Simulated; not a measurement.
**Run report: GaP, single-point calculation (part 1 of 2)**

- system: GaP (P6₃mc, 48 atoms in the cell)
- method: DFT PBE, scalar-relativistic, plane waves, PAW, no spin polarisation

The structure derives from a Materials Project entry.

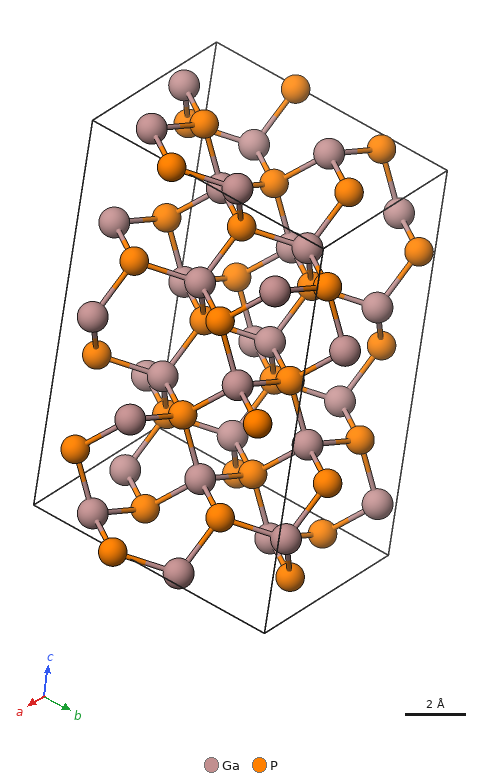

Figure 1. The structure (ball-and-stick view of the cell of the calculation, seen slightly off an axis). An atom can appear more than once, as a periodic image. Near neighbours in the periodic cell (some may lie outside the picture): Ga has 4 P at 2.36 to 2.37 Å; P has 4 Ga at 2.36 to 2.37 Å.

### Key numbers

- outcome: converged
- space group (tolerance 0.01 Å): P6₃mc (186)
- electrons treated: 432
- free energy: −108948.7250 eV
- Fermi energy: 7.871 eV
- gap on the k-point mesh: 1.37 eV
- largest force (length of the vector): 0.006 eV/Å
- hardware: 8 threads of Intel Xeon (Sapphire Rapids), 32 GiB of memory available, shared host
- wall time: 11 s (CPU time 84 s)
- peak memory: 5.8 GiB

### Notes

The program warns: the structure was made exactly symmetric.

### Input file
```yaml
crystal:
  lattice:
    - [-5.762578, 3.327026, 6.332933]
    - [5.762578, -3.327026, 6.332933]
    - [5.762578, 9.981078, -6.332932]
  atoms:
    - { symbol: Ga, position: [0.250027, 0.416694, 0.166667] }
    - { symbol: Ga, position: [0.750027, 0.916694, 0.166667] }
    - { symbol: Ga, position: [0.583361, 0.250028, 0.333333] }
    - { symbol: Ga, position: [0.083361, 0.750028, 0.333333] }
    - { symbol: Ga, position: [0.916694, 0.083361, 0.5] }
    - { symbol: Ga, position: [0.416694, 0.583361, 0.5] }
    - { symbol: Ga, position: [0.250027, 0.916694, 0.666667] }
    - { symbol: Ga, position: [0.750027, 0.416694, 0.666667] }
    - { symbol: Ga, position: [0.583361, 0.750028, 0.833333] }
    - { symbol: Ga, position: [0.083361, 0.250028, 0.833333] }
    - { symbol: Ga, position: [0.916694, 0.583361, 0.0] }
    - { symbol: Ga, position: [0.416694, 0.083361, 0.0] }
    - { symbol: Ga, position: [0.166694, 2.7e-05, 0.166667] }
    - { symbol: Ga, position: [0.666694, 0.500027, 0.166667] }
    - { symbol: Ga, position: [0.500028, 0.833361, 0.333333] }
    - { symbol: Ga, position: [2.8e-05, 0.333361, 0.333333] }
    - { symbol: Ga, position: [0.833361, 0.666694, 0.5] }
    - { symbol: Ga, position: [0.333361, 0.166694, 0.5] }
    - { symbol: Ga, position: [0.166694, 0.500027, 0.666667] }
    - { symbol: Ga, position: [0.666694, 2.7e-05, 0.666667] }
    - { symbol: Ga, position: [0.500028, 0.333361, 0.833333] }
    - { symbol: Ga, position: [2.8e-05, 0.833361, 0.833333] }
    - { symbol: Ga, position: [0.833361, 0.166694, 0.0] }
    - { symbol: Ga, position: [0.333361, 0.666694, 0.0] }
    - { symbol: P, position: [0.436972, 0.603639, 0.166667] }
    - { symbol: P, position: [0.936972, 0.103639, 0.166667] }
    - { symbol: P, position: [0.770306, 0.436973, 0.333333] }
    - { symbol: P, position: [0.270306, 0.936973, 0.333333] }
    - { symbol: P, position: [0.103639, 0.270306, 0.5] }
    - { symbol: P, position: [0.603639, 0.770306, 0.5] }
    - { symbol: P, position: [0.436972, 0.103639, 0.666667] }
    - { symbol: P, position: [0.936972, 0.603639, 0.666667] }
    - { symbol: P, position: [0.770306, 0.936973, 0.833333] }
    - { symbol: P, position: [0.270306, 0.436973, 0.833333] }
    - { symbol: P, position: [0.103639, 0.770306, 0.0] }
    - { symbol: P, position: [0.603639, 0.270306, 0.0] }
    - { symbol: P, position: [0.353639, 0.186972, 0.166667] }
    - { symbol: P, position: [0.853639, 0.686972, 0.166667] }
    - { symbol: P, position: [0.686973, 0.020306, 0.333333] }
    - { symbol: P, position: [0.186973, 0.520306, 0.333333] }
    - { symbol: P, position: [0.020306, 0.853639, 0.5] }
    - { symbol: P, position: [0.520306, 0.353639, 0.5] }
    - { symbol: P, position: [0.353639, 0.686972, 0.666667] }
    - { symbol: P, position: [0.853639, 0.186972, 0.666667] }
    - { symbol: P, position: [0.686973, 0.520306, 0.833333] }
    - { symbol: P, position: [0.186973, 0.020306, 0.833333] }
    - { symbol: P, position: [0.020306, 0.353639, 0.0] }
    - { symbol: P, position: [0.520306, 0.853639, 0.0] }
basis:
  ecutwfc: 420
  fft_grid_basis: typed
kpoints:
  mp_grid: { grid: [2, 2, 2] }
hamiltonian:
  xc: pbe
  pseudopotentials: { kind: paw }
scf:
  occupations: { method: gaussian, width: 0.05 }
output:
  forces: true
  stress: false
  eigenvalues: true
  bader: false
  write_density: true
  volumetric_format: npy
```

Command:
```bash
dft run input.yaml --threads 8 --pin off --max-ram 16384MiB --backend cpu --events-out ev --progress --plain --runs-dir out
```

### Output
```
Warning: the atoms were moved onto the symmetric positions of the space group found under crystal.symmetry.tolerance 1.0e-5 (fractional; no operation is sought that the atoms, as they stand in a round, miss by more than twice it, and no atom is moved by as much as it), and the run uses the moved positions. Before a round's move an operation carried an atom to 1.48e-5 Å from where it should land, the largest such distance. Atom 0 (counting from 0) moved farthest, by 7.41e-6 Å; the longest move in fractions of the cell, of whichever atom, is 0.05 of the tolerance, in 1 round. To run the atoms as typed, lower crystal.symmetry.tolerance until the operations that they miss are no longer found, or set crystal.symmetry.detect: false (a key that needs symmetry detection or time reversal refuses this as the deck is read). The positions used, in the order of the run's atom list: position: [0.2500273333333333, 0.4166943333333334, 0.16666666666666666]; position: [0.7500273333333334, 0.9166943333333334, 0.16666666666666666]; position: [0.5833606666666666, 0.25002766666666665, 0.33333333333333337]; position: [0.08336066666666665, 0.7500276666666666, 0.33333333333333337]; position: [0.916694, 0.083361, 0.5]; position: [0.416694, 0.583361, 0.5]; position: [0.2500273333333333, 0.9166943333333334, 0.6666666666666666]; position: [0.7500273333333334, 0.4166943333333334, 0.6666666666666666]; position: [0.5833606666666666, 0.7500276666666666, 0.8333333333333334]; position: [0.08336066666666665, 0.25002766666666665, 0.8333333333333334]; position: [0.916694, 0.583361, 0.0]; position: [0.416694, 0.083361, 0.0]; position: [0.16669433333333336, 2.7333333333336415e-5, 0.16666666666666666]; position: [0.6666943333333334, 0.5000273333333334, 0.16666666666666666]; position: [0.5000276666666666, 0.8333606666666666, 0.33333333333333337]; position: [2.7666666666658048e-5, 0.33336066666666664, 0.33333333333333337]; position: [0.833361, 0.666694, 0.5]; position: [0.333361, 0.166694, 0.5]; position: [0.16669433333333336, 0.5000273333333334, 0.6666666666666666]; position: [0.6666943333333334, 2.7333333333336415e-5, 0.6666666666666666]; position: [0.5000276666666666, 0.33336066666666664, 0.8333333333333334]; position: [2.7666666666658048e-5, 0.8333606666666666, 0.8333333333333334]; position: [0.833361, 0.166694, 0.0]; position: [0.333361, 0.666694, 0.0]; position: [0.43697233333333335, 0.6036393333333333, 0.16666666666666666]; position: [0.9369723333333334, 0.10363933333333333, 0.16666666666666666]; position: [0.7703056666666667, 0.4369726666666667, 0.33333333333333337]; position: [0.2703056666666667, 0.9369726666666667, 0.33333333333333337]; position: [0.103639, 0.270306, 0.5]; position: [0.603639, 0.770306, 0.5]; position: [0.43697233333333335, 0.10363933333333333, 0.6666666666666666]; position: [0.9369723333333334, 0.6036393333333333, 0.6666666666666666]; position: [0.7703056666666667, 0.9369726666666667, 0.8333333333333334]; position: [0.2703056666666667, 0.4369726666666667, 0.8333333333333334]; position: [0.103639, 0.770306, 0.0]; position: [0.603639, 0.270306, 0.0]; position: [0.3536393333333333, 0.18697233333333332, 0.16666666666666666]; position: [0.8536393333333333, 0.6869723333333333, 0.16666666666666666]; position: [0.6869726666666667, 0.020305666666666708, 0.33333333333333337]; position: [0.18697266666666668, 0.5203056666666667, 0.33333333333333337]; position: [0.020306, 0.853639, 0.5]; position: [0.520306, 0.353639, 0.5]; position: [0.3536393333333333, 0.6869723333333333, 0.6666666666666666]; position: [0.8536393333333333, 0.18697233333333332, 0.6666666666666666]; position: [0.6869726666666667, 0.5203056666666667, 0.8333333333333334]; position: [0.18697266666666668, 0.020305666666666708, 0.8333333333333334]; position: [0.020306, 0.353639, 0.0]; position: [0.520306, 0.853639, 0.0]; The lattice was moved too: crystal.lattice keeps the space group found at crystal.symmetry.tolerance 1.0e-5 only nearly: the operation that it misses by the most changes a squared length by the fraction 1.75e-7. The run uses the lattice that is a stretch of the typed one, with no rotation, onto the one that keeps every operation to a double's rounding (on a very oblique basis the stretch itself rounds by more); the deck's lattice vector that moved farthest moved by 5.74e-7 Å. To run the lattice as typed, set crystal.symmetry.tolerance under 2.10e-8, the least fraction by which an operation that the lattice misses changes a squared length (the same key also sets how far an atom may lie from its image, so lowering it can lose operations that the atoms keep only within it), or set crystal.symmetry.detect: false, as for the atoms. crystal.lattice made exact, in Å and degrees: [[-5.762578154897621, 3.327025731709453, 6.332932999999993], [5.762577880153706, -3.327026207579871, 6.332932999999994], [5.762578189948963, 9.9810782075799, -6.332932499999994]]. Pasted over the deck's crystal.lattice, beside positions in fractional coordinates, it runs the same cell (given as lengths and angles, that cell in the form's own orientation, a rigid turn of the misfit's size from the one run here, for which a checkpoint.post_process_only pass over this run's state can be refused: where this run relaxes nothing, give such a pass this deck's own crystal.lattice, as typed; behind a relaxation, as crystal.lattice, the state's own cell, identity.cell in its checkpoint.json), and a matrix so pasted ends this notice, except on a very skew basis of the lattice, where the rounding of the pasted numbers themselves can read as a misfit: the cell is then moved again, and that move is told again. The lattice as run is in this notice's lattice.as_run_ang field (Run.prep()["deck_notices"] in Python, the deck_notice line of an events file, deck_notices of dft run --dry-run=json, or deck_notices in record.json in the deck's checkpoint.write directory).
Engine: dft, x86_64-unknown-linux-gnu
Pseudopotentials: kind: paw
Pseudopotential: Ga, paw, valence charge 13, recommended cutoff 420 eV (normal), Ga.paw
Pseudopotential: P, paw, valence charge 5, recommended cutoff 420 eV (normal), P.paw
Functional definition: PBE
  parameter kappa = 0.804
  parameter beta = 0.06672455060314922
  exchange = pbe_x(kappa = kappa, mu = beta*pi^2/3)
  correlation = pbe_c(beta = beta)
Crystal: 48 atoms, lattice volume = 971.332 Å³
Basis set: ecut = 420 eV, 18977 PW (Γ), exchange–correlation on 128×128×180 points (8 copies of the dense FFT grid, shifted against one another)
Bands: 264, of which v1, the nominal top of the filled ones, is band 216 counted from 1 (215 counted from 0)
Symmetry: 48 space group operations
Space group: P63mc (ITA 186), of the structure as read, at distance tolerance 9.9e-5 Å
k-points: 5 of 8
Non-local potential: Ga, projectors of the file, l = 0: 2, l = 1: 2, l = 2: 3, l = 3: 1
Non-local potential: P, projectors of the file, l = 0: 2, l = 1: 2, l = 2: 2
PAW form: soft (Blöchl's): semilocal exchange-correlation on the pseudo side does not see the compensation charge
PAW one-centre angular grid: Ga, 590 points (default); XC on 64 Gauss nodes
PAW one-centre angular grid: P, 110 points (default); XC on 64 Gauss nodes
Initial density: superposition of atomic densities (neutral atoms: chi_scale 0, normalization atom), corrected by the library's trained network
Initial wavefunctions: pseudopotential atomic-orbital guess
Functional: x = pbe(κ = 0.804, μ = 0.2195149727645171), c = pbe(β = 0.06672455060314922)
SCF iter   1: F=—  HF=-108948.777313 eV  |F-HF|=—  |Δ(HF+E_count)|=         —  Δρ=1.43e-3  dr2=2.90e-2  ethr=1.77e-3  ⟨swp⟩=7.2  Hψ=5367  notcnv=0  defer=36
preconditioner: auto → Resta (q_TF=auto, 2.384 Å⁻¹)  ε∞=4.2  [insulator: Δε(μ)=1.358 eV  Ē_g=13.883 eV  σ=0.050 eV  W_gap=1.00  n_scr=208 (ndim 8)  ℏωp=24.8 eV  f_vac=0.022  D(μ)=0.00/eV (n_scr^D=0)  ε∞_Penn≈4.2]
SCF iter   2: F=—  HF=-108948.725825 eV  |F-HF|=—  |Δ(HF+E_count)|=   5.15e-2  Δρ=9.50e-4  dr2=7.04e-3  ethr=6.70e-6  ⟨swp⟩=3.0  Hψ=2872  notcnv=0  defer=92
SCF iter   3: F=—  HF=-108948.724049 eV  |F-HF|=—  |Δ(HF+E_count)|=   1.78e-3  Δρ=3.95e-4  dr2=2.09e-3  ethr=1.63e-6  ⟨swp⟩=2.0  Hψ=1727  notcnv=0  defer=31
automatic band count: iteration 3 solves 250 bands in place of 264: the levels show a gap, and the empty bands left out lie too high to hold charge; the band table lists the bands solved (type scf.n_extra_bands for more)
SCF iter   4: F=—  HF=-108948.724812 eV  |F-HF|=—  |Δ(HF+E_count)|=   7.63e-4  Δρ=1.59e-4  dr2=3.64e-4  ethr=4.84e-7  ⟨swp⟩=2.0  Hψ=1580  notcnv=0  defer=31
SCF iter   5: F=—  HF=-108948.725033 eV  |F-HF|=—  |Δ(HF+E_count)|=   2.22e-4  Δρ=5.16e-5  dr2=2.84e-5  ethr=8.43e-8  ⟨swp⟩=2.0  Hψ=1606  notcnv=0  defer=31
SCF iter   6: F=—  HF=-108948.724970 eV  |F-HF|=—  |Δ(HF+E_count)|=   6.38e-5  Δρ=7.94e-6  dr2=4.58e-7  ethr=6.57e-9  ⟨swp⟩=2.0  Hψ=1607  notcnv=0  defer=31
SCF iter   7: F=-108948.724970 eV  HF=-108948.724970 eV  |F-HF|=4.39e-8  |Δ(HF+E_count)|=   4.99e-7  Δρ=1.34e-6  dr2=1.76e-8  ethr=2.31e-11  ⟨swp⟩=12.4  Hψ=6064  notcnv=0
SCF 1 converged in 7 iterations: F = -108948.724970 eV  dr2 = 1.76e-8
  greatest PAW one-centre occupation: 0.994 electrons in one spin orbital (limit 2), on the Ga atom at site 11 (counted from 0), in its partial waves of l = 2
```

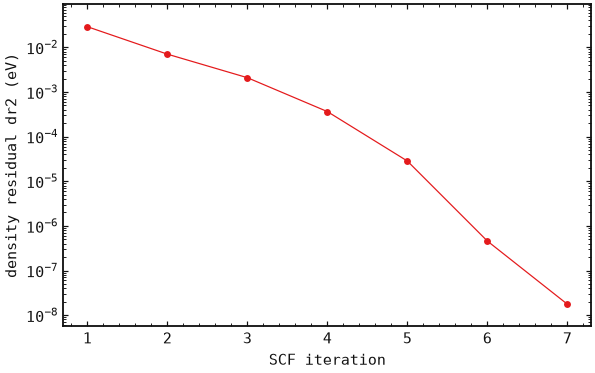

Figure 2. Convergence of the self-consistent field: density residual dr2 against the SCF iteration. The residual falls at every step.

```
SCF converged after 7 iterations
Free energy (F): -108948.724970 eV
Harris-Foulkes:  -108948.724970 eV  (|F-HF|=4.39e-8)
Internal energy: -108948.724970 eV  (E = F + TS)
E sigma→0 (E₀):  -108948.724970 eV
Fermi energy:    7.871285 eV
--- Per-component energies (eV) ---
  E_band       = -1397.847738
  E_kinetic    = 4472.044797
  E_local      = -52867.201111  (includes V_loc(G=0)·N_el)
  E_nonlocal   = 11013.073984
  E_hartree    = 24449.552536
  E_xc         = -3138.654577
  E_vxc        = -2856.744306  (∫ρ·V_xc dr)
  E_paw        = -61402.300398  (= ΣΔE_a)
  E_vpaw       = -10058.144152  (= ΣTr[D̂ρ^β])
  E_aug_tail   = -0.002485  (compensation charges beyond the density's cutoff)
  E_ewald      = -31475.237716
  E_smearing   = -0.000000  (= −TS)
  E_closure    = -0.000000  (closes the sum)
  Σ components = -108948.724970   (vs F -108948.724970, Δ=0.00e0)
--- Forces (eV/Å), atoms counted from 1 ---
  atom   1  Ga    -0.00386678     0.00223249     0.00399466
  atom   2  Ga    -0.00386678     0.00223249     0.00399466
  atom   3  Ga    -0.00386678     0.00223249     0.00399466
  atom   4  Ga    -0.00386678     0.00223249     0.00399466
  atom   5  Ga    -0.00386678     0.00223249     0.00399466
  atom   6  Ga    -0.00386678     0.00223249     0.00399466
  atom   7  Ga    -0.00386678     0.00223249     0.00399466
  atom   8  Ga    -0.00386678     0.00223249     0.00399466
  atom   9  Ga    -0.00386678     0.00223249     0.00399466
  atom  10  Ga    -0.00386678     0.00223249     0.00399466
  atom  11  Ga    -0.00386678     0.00223249     0.00399466
  atom  12  Ga    -0.00386678     0.00223249     0.00399466
  atom  13  Ga     0.00386678    -0.00223249     0.00399466
  atom  14  Ga     0.00386678    -0.00223249     0.00399466
  atom  15  Ga     0.00386678    -0.00223249     0.00399466
  atom  16  Ga     0.00386678    -0.00223249     0.00399466
  atom  17  Ga     0.00386678    -0.00223249     0.00399466
  atom  18  Ga     0.00386678    -0.00223249     0.00399466
  atom  19  Ga     0.00386678    -0.00223249     0.00399466
  atom  20  Ga     0.00386678    -0.00223249     0.00399466
  atom  21  Ga     0.00386678    -0.00223249     0.00399466
  atom  22  Ga     0.00386678    -0.00223249     0.00399466
  atom  23  Ga     0.00386678    -0.00223249     0.00399466
  atom  24  Ga     0.00386678    -0.00223249     0.00399466
  atom  25  P     -0.00344899     0.00199127    -0.00399283
  atom  26  P     -0.00344899     0.00199127    -0.00399283
  atom  27  P     -0.00344899     0.00199127    -0.00399283
  atom  28  P     -0.00344899     0.00199127    -0.00399283
  atom  29  P     -0.00344899     0.00199127    -0.00399283
  atom  30  P     -0.00344899     0.00199127    -0.00399283
  atom  31  P     -0.00344899     0.00199127    -0.00399283
  atom  32  P     -0.00344899     0.00199127    -0.00399283
  atom  33  P     -0.00344899     0.00199127    -0.00399283
  atom  34  P     -0.00344899     0.00199127    -0.00399283
  atom  35  P     -0.00344899     0.00199127    -0.00399283
  atom  36  P     -0.00344899     0.00199127    -0.00399283
  atom  37  P      0.00344899    -0.00199127    -0.00399283
  atom  38  P      0.00344899    -0.00199127    -0.00399283
  atom  39  P      0.00344899    -0.00199127    -0.00399283
  atom  40  P      0.00344899    -0.00199127    -0.00399283
  atom  41  P      0.00344899    -0.00199127    -0.00399283
  atom  42  P      0.00344899    -0.00199127    -0.00399283
  atom  43  P      0.00344899    -0.00199127    -0.00399283
  atom  44  P      0.00344899    -0.00199127    -0.00399283
  atom  45  P      0.00344899    -0.00199127    -0.00399283
  atom  46  P      0.00344899    -0.00199127    -0.00399283
  atom  47  P      0.00344899    -0.00199127    -0.00399283
  atom  48  P      0.00344899    -0.00199127    -0.00399283
  max |Σ_I F_I| component: 4.39e-5 eV/Å
--- Band table (eV; the first three rows and the last of 5) ---
```
